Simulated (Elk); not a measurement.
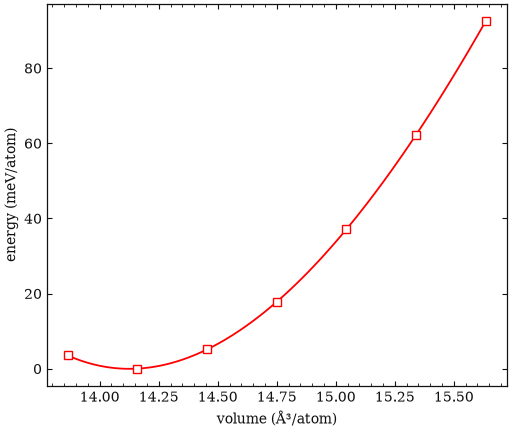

Plotted: energy against volume.

How it was computed, with Elk 11.2.3 (patched build): all-electron LAPW DFT, no spin polarisation; energies at scaled volumes of the given cell, shape and fractions fixed, counted from the fit's minimum, third-order Birch-Murnaghan fit. Level: LDA.

Q: For which of these solids was it computed?
A. GaP, F-43m (No. 216)
B. BN, F-43m (No. 216)
C. Pd, Fm-3m (No. 225)

A: C, Pd: energy from 0.01 meV/atom to 92.51 meV/atom, V0 14.13 Å³/atom, B0 227 GPa. The others give: GaP, energy from 0.41 meV/atom to 41.78 meV/atom, V0 19.6 Å³/atom, B0 90 GPa; BN, energy from 0.10 meV/atom to 62.25 meV/atom, V0 5.742 Å³/atom, B0 403 GPa.

Timing: 3 timed runs behind this (LDA equation of state) needed 54 s to 24 min of wall time each, on 4 threads of Arm Neoverse V2 or Intel Xeon Platinum 8488C (Sapphire Rapids). The hosts were shared with other jobs.
